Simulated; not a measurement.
# Run report: Al9Ga9HN18 (charge +1), geometry relaxation (part 2 of 3)

The same run, continued: Al9Ga9HN18 (defect cell, 37 atoms in the cell, total charge +1); DFT PBE, scalar-relativistic, plane waves, PAW, no spin polarisation; cutoff 420 eV, 3×3×3 k-mesh, Gaussian smearing of 0.01 eV. The structure derives from a Materials Project entry. It belongs to a series of runs on one base structure; here: H interstitial, charge +1, atoms relaxed at the host's cell.

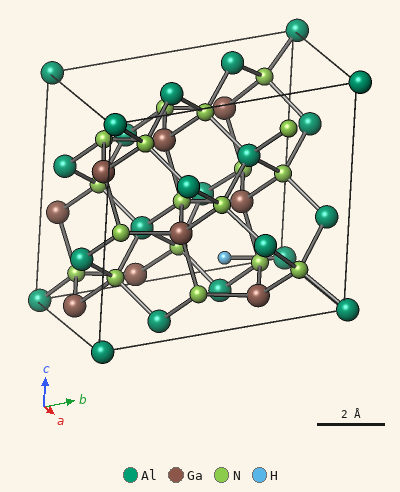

Fig. 1: The geometry at step 9 of the log (ball-and-stick view of the cell of the calculation, seen slightly off an axis).

## Log, continued
```
relax step   2: F+E_penalty+E_count = -45851.15108746 eV  Δ(F+E_penalty+E_count) = -3.400e-1 eV  max|allowed force component| = 1.073e0 eV/Å  Δτ_max = 0.1949 Å  (6 SCF iters, dr2 threshold 6.22e-5 eV, accepted)
preconditioner: auto → Resta (q_TF=auto, 2.492 Å⁻¹)  ε∞=4.4  [insulator: Δε(μ)=1.001 eV  Ē_g=15.376 eV  σ=0.010 eV  W_gap=1.00  n_scr=94 (ndim 8)  ℏωp=28.3 eV  f_vac=0.000  D(μ)=0.00/eV (n_scr^D=0)  ε∞_Penn≈4.4]
SCF 3 converged in 6 iterations: F = -45851.488536 eV  dr2 = 1.19e-6
relax step   3: F+E_penalty+E_count = -45851.48853573 eV  Δ(F+E_penalty+E_count) = -3.374e-1 eV  max|allowed force component| = 1.354e0 eV/Å  Δτ_max = 0.1961 Å  (6 SCF iters, dr2 threshold 7.19e-5 eV, accepted)
preconditioner: auto → Resta (q_TF=auto, 2.492 Å⁻¹)  ε∞=4.4  [insulator: Δε(μ)=1.531 eV  Ē_g=15.374 eV  σ=0.010 eV  W_gap=1.00  n_scr=94 (ndim 8)  ℏωp=28.3 eV  f_vac=0.000  D(μ)=0.00/eV (n_scr^D=0)  ε∞_Penn≈4.4]
SCF 4 converged in 6 iterations: F = -45851.826577 eV  dr2 = 5.84e-7
relax step   4: F+E_penalty+E_count = -45851.82657722 eV  Δ(F+E_penalty+E_count) = -3.380e-1 eV  max|allowed force component| = 1.232e0 eV/Å  Δτ_max = 0.1950 Å  (6 SCF iters, dr2 threshold 1.00e-4 eV, accepted)
preconditioner: auto → Resta (q_TF=auto, 2.492 Å⁻¹)  ε∞=4.4  [insulator: Δε(μ)=2.233 eV  Ē_g=15.393 eV  σ=0.010 eV  W_gap=1.00  n_scr=94 (ndim 8)  ℏωp=28.3 eV  f_vac=0.000  D(μ)=0.00/eV (n_scr^D=0)  ε∞_Penn≈4.4]
SCF 5 converged in 6 iterations: F = -45852.121304 eV  dr2 = 7.20e-7
relax step   5: F+E_penalty+E_count = -45852.12130354 eV  Δ(F+E_penalty+E_count) = -2.947e-1 eV  max|allowed force component| = 8.247e-1 eV/Å  Δτ_max = 0.1939 Å  (6 SCF iters, dr2 threshold 1.00e-4 eV, accepted)
preconditioner: auto → Resta (q_TF=auto, 2.492 Å⁻¹)  ε∞=4.4  [insulator: Δε(μ)=2.355 eV  Ē_g=15.394 eV  σ=0.010 eV  W_gap=1.00  n_scr=94 (ndim 8)  ℏωp=28.3 eV  f_vac=0.000  D(μ)=0.00/eV (n_scr^D=0)  ε∞_Penn≈4.4]
SCF 6 converged in 6 iterations: F = -45852.221839 eV  dr2 = 5.37e-7
relax step   6: F+E_penalty+E_count = -45852.22183860 eV  Δ(F+E_penalty+E_count) = -1.005e-1 eV  max|allowed force component| = 2.807e-1 eV/Å  Δτ_max = 0.1949 Å  (6 SCF iters, dr2 threshold 1.00e-4 eV, accepted)
preconditioner: auto → Resta (q_TF=auto, 2.492 Å⁻¹)  ε∞=4.4  [insulator: Δε(μ)=2.387 eV  Ē_g=15.385 eV  σ=0.010 eV  W_gap=1.00  n_scr=94 (ndim 8)  ℏωp=28.3 eV  f_vac=0.000  D(μ)=0.00/eV (n_scr^D=0)  ε∞_Penn≈4.4]
SCF 7 converged in 6 iterations: F = -45852.235153 eV  dr2 = 2.99e-7
relax step   7: F+E_penalty+E_count = -45852.23515292 eV  Δ(F+E_penalty+E_count) = -1.331e-2 eV  max|allowed force component| = 1.298e-1 eV/Å  Δτ_max = 0.0555 Å  (6 SCF iters, dr2 threshold 9.13e-6 eV, accepted)
preconditioner: auto → Resta (q_TF=auto, 2.492 Å⁻¹)  ε∞=4.4  [insulator: Δε(μ)=2.398 eV  Ē_g=15.386 eV  σ=0.010 eV  W_gap=1.00  n_scr=94 (ndim 8)  ℏωp=28.3 eV  f_vac=0.000  D(μ)=0.00/eV (n_scr^D=0)  ε∞_Penn≈4.4]
SCF 8 converged in 6 iterations: F = -45852.245078 eV  dr2 = 6.09e-8
relax step   8: F+E_penalty+E_count = -45852.24507839 eV  Δ(F+E_penalty+E_count) = -9.925e-3 eV  max|allowed force component| = 3.102e-1 eV/Å  Δτ_max = 0.0320 Å  (6 SCF iters, dr2 threshold 1.95e-6 eV, accepted)
preconditioner: auto → Resta (q_TF=auto, 2.492 Å⁻¹)  ε∞=4.4  [insulator: Δε(μ)=2.437 eV  Ē_g=15.390 eV  σ=0.010 eV  W_gap=1.00  n_scr=94 (ndim 8)  ℏωp=28.3 eV  f_vac=0.000  D(μ)=0.00/eV (n_scr^D=0)  ε∞_Penn≈4.4]
SCF 9 converged in 6 iterations: F = -45852.296335 eV  dr2 = 2.57e-7
relax step   9: F+E_penalty+E_count = -45852.29633501 eV  Δ(F+E_penalty+E_count) = -5.126e-2 eV  max|allowed force component| = 6.570e-1 eV/Å  Δτ_max = 0.0781 Å  (6 SCF iters, dr2 threshold 2.06e-5 eV, accepted)
preconditioner: auto → Resta (q_TF=auto, 2.492 Å⁻¹)  ε∞=4.4  [insulator: Δε(μ)=2.543 eV  Ē_g=15.418 eV  σ=0.010 eV  W_gap=1.00  n_scr=94 (ndim 8)  ℏωp=28.3 eV  f_vac=0.000  D(μ)=0.00/eV (n_scr^D=0)  ε∞_Penn≈4.4]
SCF 10 converged in 6 iterations: F = -45852.537174 eV  dr2 = 1.71e-6
relax step  10: F+E_penalty+E_count = -45852.53717433 eV  Δ(F+E_penalty+E_count) = -2.408e-1 eV  max|allowed force component| = 8.106e-1 eV/Å  Δτ_max = 0.2000 Å  (6 SCF iters, dr2 threshold 1.00e-4 eV, accepted)
preconditioner: auto → Resta (q_TF=auto, 2.492 Å⁻¹)  ε∞=4.4  [insulator: Δε(μ)=2.592 eV  Ē_g=15.431 eV  σ=0.010 eV  W_gap=1.00  n_scr=94 (ndim 8)  ℏωp=28.3 eV  f_vac=0.000  D(μ)=0.00/eV (n_scr^D=0)  ε∞_Penn≈4.4]
SCF 11 converged in 5 iterations: F = -45852.658293 eV  dr2 = 1.21e-5
relax step  11: F+E_penalty+E_count = -45852.65829336 eV  Δ(F+E_penalty+E_count) = -1.211e-1 eV  max|allowed force component| = 3.109e-1 eV/Å  Δτ_max = 0.1385 Å  (5 SCF iters, dr2 threshold 1.00e-4 eV, accepted)
preconditioner: auto → Resta (q_TF=auto, 2.492 Å⁻¹)  ε∞=4.4  [insulator: Δε(μ)=2.603 eV  Ē_g=15.435 eV  σ=0.010 eV  W_gap=1.00  n_scr=94 (ndim 8)  ℏωp=28.3 eV  f_vac=0.000  D(μ)=0.00/eV (n_scr^D=0)  ε∞_Penn≈4.4]
SCF 12 converged in 5 iterations: F = -45852.697929 eV  dr2 = 6.84e-6
relax step  12: F+E_penalty+E_count = -45852.69792924 eV  Δ(F+E_penalty+E_count) = -3.964e-2 eV  max|allowed force component| = 1.483e-1 eV/Å  Δτ_max = 0.1122 Å  (5 SCF iters, dr2 threshold 1.42e-5 eV, accepted)
preconditioner: auto → Resta (q_TF=auto, 2.492 Å⁻¹)  ε∞=4.4  [insulator: Δε(μ)=2.597 eV  Ē_g=15.431 eV  σ=0.010 eV  W_gap=1.00  n_scr=94 (ndim 8)  ℏωp=28.3 eV  f_vac=0.000  D(μ)=0.00/eV (n_scr^D=0)  ε∞_Penn≈4.4]
SCF 13 converged in 5 iterations: F = -45852.703485 eV  dr2 = 1.72e-6
relax step  13: F+E_penalty+E_count = -45852.70348503 eV  Δ(F+E_penalty+E_count) = -5.556e-3 eV  max|allowed force component| = 1.258e-1 eV/Å  Δτ_max = 0.0469 Å  (5 SCF iters, dr2 threshold 3.24e-6 eV, accepted)
preconditioner: auto → Resta (q_TF=auto, 2.492 Å⁻¹)  ε∞=4.4  [insulator: Δε(μ)=2.597 eV  Ē_g=15.430 eV  σ=0.010 eV  W_gap=1.00  n_scr=94 (ndim 8)  ℏωp=28.3 eV  f_vac=0.000  D(μ)=0.00/eV (n_scr^D=0)  ε∞_Penn≈4.4]
SCF 14 converged in 4 iterations: F = -45852.704583 eV  dr2 = 1.73e-6
relax step  14: F+E_penalty+E_count = -45852.70458291 eV  Δ(F+E_penalty+E_count) = -1.098e-3 eV  max|allowed force component| = 4.369e-2 eV/Å  Δτ_max = 0.0085 Å  (4 SCF iters, dr2 threshold 3.60e-6 eV, accepted)
SCF iter   1: F=—  HF=-45852.705566 eV  |F-HF|=—  |Δ(HF+E_count)|=         —  Δρ=2.16e-4  dr2=9.34e-5  ethr=5.01e-7  ⟨swp⟩=2.0  Hψ=3086  notcnv=0  defer=314
preconditioner: auto → Resta (q_TF=auto, 2.492 Å⁻¹)  ε∞=4.4  [insulator: Δε(μ)=2.598 eV  Ē_g=15.430 eV  σ=0.010 eV  W_gap=1.00  n_scr=94 (ndim 8)  ℏωp=28.3 eV  f_vac=0.000  D(μ)=0.00/eV (n_scr^D=0)  ε∞_Penn≈4.4]
SCF iter   2: F=—  HF=-45852.704789 eV  |F-HF|=—  |Δ(HF+E_count)|=   7.77e-4  Δρ=1.06e-4  dr2=2.27e-5  ethr=3.99e-8  ⟨swp⟩=2.0  Hψ=2814  notcnv=0  defer=314
SCF iter   3: F=—  HF=-45852.704784 eV  |F-HF|=—  |Δ(HF+E_count)|=   4.42e-6  Δρ=2.54e-5  dr2=2.44e-6  ethr=9.72e-9  ⟨swp⟩=2.0  Hψ=2375  notcnv=0  defer=314
SCF iter   4: F=—  HF=-45852.704784 eV  |F-HF|=—  |Δ(HF+E_count)|=   3.86e-7  Δρ=7.89e-6  dr2=2.18e-7  ethr=1.04e-9  ⟨swp⟩=2.0  Hψ=2341  notcnv=0  defer=314
SCF iter   5: F=-45852.704784 eV  HF=-45852.704784 eV  |F-HF|=2.73e-8  |Δ(HF+E_count)|=   1.70e-8  Δρ=2.63e-6  dr2=2.64e-8  ethr=4.27e-11  ⟨swp⟩=12.4  Hψ=9728  notcnv=0
SCF 15 converged in 5 iterations: F = -45852.704784 eV  dr2 = 2.64e-8
relax step  15: F+E_penalty+E_count = -45852.70478392 eV  Δ(F+E_penalty+E_count) = -2.010e-4 eV  max|allowed force component| = 2.743e-3 eV/Å  Δτ_max = 0.0034 Å  (5 SCF iters, accepted)
SCF converged after 5 iterations
Free energy (F): -45852.704784 eV
Harris-Foulkes:  -45852.704784 eV  (|F-HF|=2.73e-8)
Internal energy: -45852.704784 eV  (E = F + TS)
E sigma→0 (E₀):  -45852.704784 eV
Fermi energy:    9.575549 eV
--- Per-component energies (eV) ---
  E_band       = -36.014901
  E_kinetic    = 3642.031180
  E_local      = -23196.192828  (includes V_loc(G=0)·N_el)
  E_nonlocal   = 4765.422885
  E_hartree    = 10535.409505
  E_xc         = -2069.788941
  E_vxc        = -2171.382724  (∫ρ·V_xc dr)
  E_paw        = -24438.731120  (= ΣΔE_a)
  E_vpaw       = -4146.713501  (= ΣTr[D̂ρ^β])
  E_aug_tail   = 0.000126  (compensation charges beyond the density's cutoff)
  E_ewald      = -15090.855591
  E_smearing   = -0.000000  (= −TS)
  E_closure    = 0.000000  (closes the sum)
  E_deformation_potential = 17.254096  (in the stress; not in F)
  Σ components = -45852.704784   (vs F -45852.704784, Δ=0.00e0)
--- Forces (eV/Å), atoms counted from 1 ---
  atom   1  Al     0.00000000     0.00008735    -0.00005397
  atom   2  Al    -0.00077331    -0.00059538     0.00055706
  atom   3  Al    -0.00144002     0.00274212     0.00084124
  atom   4  Al     0.00144002     0.00274212     0.00084124
  atom   5  Al     0.00077331    -0.00059538     0.00055706
  atom   6  Al    -0.00071908    -0.00099673    -0.00037762
  atom   7  Al    -0.00000000    -0.00050453    -0.00073211
  atom   8  Al    -0.00000000    -0.00026637    -0.00130418
  atom   9  Al     0.00071908    -0.00099673    -0.00037762
  atom  10  Ga    -0.00000000    -0.00079014     0.00103004
  atom  11  Ga    -0.00063187     0.00015649     0.00078614
  atom  12  Ga    -0.00078895    -0.00112044    -0.00121870
  atom  13  Ga     0.00078895    -0.00112044    -0.00121870
  atom  14  Ga     0.00063187     0.00015649     0.00078614
  atom  15  Ga     0.00139820    -0.00120868     0.00223162
  atom  16  Ga     0.00000000     0.00032535    -0.00072210
  atom  17  Ga     0.00000000     0.00152588    -0.00085512
  atom  18  Ga    -0.00139820    -0.00120868     0.00223162
  atom  19  N      0.00000000     0.00069454     0.00055522
  atom  20  N      0.00023348    -0.00033883     0.00047755
  atom  21  N     -0.00104217     0.00062758     0.00082996
  atom  22  N      0.00104217     0.00062758     0.00082996
  atom  23  N     -0.00023348    -0.00033883     0.00047755
  atom  24  N      0.00042891    -0.00022755    -0.00238016
  atom  25  N     -0.00000000    -0.00100625     0.00159978
  atom  26  N      0.00000000     0.00033868    -0.00113754
  atom  27  N     -0.00042891    -0.00022755    -0.00238016
  atom  28  N      0.00000000     0.00031222     0.00181094
  atom  29  N      0.00109864     0.00047882    -0.00085372
  atom  30  N     -0.00026080    -0.00068309    -0.00144054
  atom  31  N      0.00026080    -0.00068309    -0.00144054
  atom  32  N     -0.00109864     0.00047882    -0.00085372
  atom  33  N      0.00012662     0.00124547    -0.00038089
  atom  34  N      0.00000000     0.00038565     0.00073356
  atom  35  N     -0.00000000    -0.00081627     0.00094386
  atom  36  N     -0.00012662     0.00124547    -0.00038089
  atom  37  H     -0.00000000    -0.00046504    -0.00002759
  max |Σ_I F_I| component: 1.94e-5 eV/Å
--- Charged-cell corrections in eV (Makov–Payne, q = +1.000 e, ε = [9.311, 9.311, 10.514]) ---
  F (periodic)     = -45852.704784  (uncorrected; the corrections below are reported, never added to it)
  E_corr1          = +0.286155  (monopole, q²α_M/2ε̄L, of the cell on which ε is isotropic)
  F Makov-Payne    = -45852.418629  (F + E_corr1; no measured alignment; for a localised charge, not one spread in a band: unchecked)
  no potential alignment in this run, which stands beside a crystal: run the host's input off dft write-host-input, and read the two finished runs by dft place-levels (neither reads a slab, a wire or a sheet, whose cell leaves a vacuum)
--- Band table (eV; the first three rows and the last of 10) ---
  k-point 0: bands = ["-7.4283", "-6.6038", "-6.3694", "-6.3365", "-6.3253", "-6.2900", "-6.2886", "-6.2499", "-6.1432", "-6.1404", "-5.8932", "-5.7277", "-5.6769", "-5.6287", "-5.6076", "-5.5979", "-5.4565", "-5.4531", "-4.8367", "-4.8313", "-4.7819", "-4.7733", "-4.7513", "-4.7478", "-4.7154", "-4.7128", "-4.7028", "-4.7010", "-4.6960", "-4.6920", "-4.6722", "-4.6722", "-4.6672", "-4.6667", "-4.6398", "-4.6182", "-4.6077", "-4.5968", "-4.5863", "-4.5763", "-4.5692", "-4.5543", "-4.5432", "-4.5317", "-4.5228", "-4.5127", "-4.5074", "-4.4515", "-4.3971", "-4.3563", "-4.3464", "-4.3452", "-3.9419", "-3.9259", "-3.8624", "-3.7226", "-3.6928", "-3.6918", "-3.6857", "-3.6831", "-3.6616", "-2.9911", "-2.9885", "1.6432", "1.8145", "2.8647", "2.8785", "2.9043", "2.9280", "2.9366", "3.0008", "3.1925", "3.2542", "3.3484", "3.3840", "3.5628", "3.5661", "3.6207", "3.6794", "3.6946", "4.0758", "4.2287", "4.9763", "5.2491", "5.3449", "5.3647", "5.4093", "5.4292", "5.4401", "5.4629", "5.5705", "5.7087", "5.7273", "5.7340", "6.3199", "6.3433", "6.3627", "6.4639", "6.4681", "6.4871", "7.0334", "7.0870", "7.1110", "7.1207", "7.1269", "7.1723", "7.1734", "7.1956", "7.2165", "7.2284", "7.2309", "7.2664", "7.2706", "7.2728", "8.1067", "8.2715", "8.2766", "10.8745", "12.4304", "12.7509", "12.7802", "12.9054", "12.9894", "13.0596", "13.0976", "13.2607", "13.4424", "14.0363", "14.2701", "14.3512", "14.3884", "14.4405", "14.4686", "15.0609", "15.5061", "15.6041", "15.6333", "15.6440", "15.7364", "16.2308", "16.2677", "16.3144", "16.3904", "16.6677", "16.8005", "17.0297", "17.5755", "17.6603", "17.6843", "17.7068", "17.7327", "17.7729", "17.9145", "17.9498"]
  k-point 1: bands = ["-7.3036", "-6.7465", "-6.4533", "-6.3596", "-6.3151", "-6.2642", "-6.2431", "-6.2066", "-6.1655", "-6.1516", "-5.9118", "-5.8075", "-5.7317", "-5.6218", "-5.5751", "-5.5043", "-5.4765", "-5.4252", "-4.8245", "-4.8147", "-4.7918", "-4.7747", "-4.7575", "-4.7528", "-4.7351", "-4.7289", "-4.7165", "-4.7097", "-4.7008", "-4.6918", "-4.6821", "-4.6732", "-4.6638", "-4.6533", "-4.6495", "-4.6394", "-4.6282", "-4.6013", "-4.5921", "-4.5795", "-4.5764", "-4.5669", "-4.5657", "-4.5528", "-4.5366", "-4.5280", "-4.5027", "-4.5011", "-4.4590", "-4.2904", "-4.2152", "-4.1415", "-4.0340", "-3.9873", "-3.9371", "-3.9256", "-3.8713", "-3.7974", "-3.3784", "-3.3469", "-3.3265", "-3.0821", "-3.0742", "1.5238", "2.0446", "2.1515", "2.5889", "2.6405", "2.7677", "2.8055", "2.9607", "3.0961", "3.3463", "3.3836", "3.4284", "3.5692", "3.6211", "3.8794", "3.9490", "4.3520", "4.4905", "4.7452", "4.9146", "4.9754", "5.0941", "5.1316", "5.4103", "5.6618", "5.7166", "5.8328", "6.0084", "6.0569", "6.1029", "6.1551", "6.2616", "6.3375", "6.3674", "6.3961", "6.4138", "6.4850", "6.6408", "6.7219", "6.7733", "6.7847", "6.8160", "6.8451", "6.9026", "6.9212", "6.9803", "7.0003", "7.0994", "7.1168", "7.1818", "7.6202", "7.7198", "8.0171", "8.1285", "11.8597", "12.6045", "12.9800", "13.0328", "13.3092", "13.4154", "13.5310", "13.6166", "13.6723", "13.8037", "14.0772", "14.3327", "14.4187", "14.5849", "14.7052", "14.9152", "15.1425", "15.3727", "15.4550", "15.5092", "15.6026", "15.7144", "15.8897", "15.9438", "16.0680", "16.1847", "16.5596", "16.8804", "16.9582", "17.0948", "17.1807", "17.2638", "17.3473", "17.4509", "17.5774", "17.6924", "17.7843"]
```

A run of the PBE relaxation behind this (37 atoms in its input) needed 7.6 min on 4 threads of Arm Neoverse V2, with a peak memory of 1.7 GiB. Launch command: `dft run input.yaml --threads 4 --pin off --max-ram 8192MiB --backend cpu --events-out ev --progress --plain --runs-dir out`. The machine was shared, and the program was a development build.
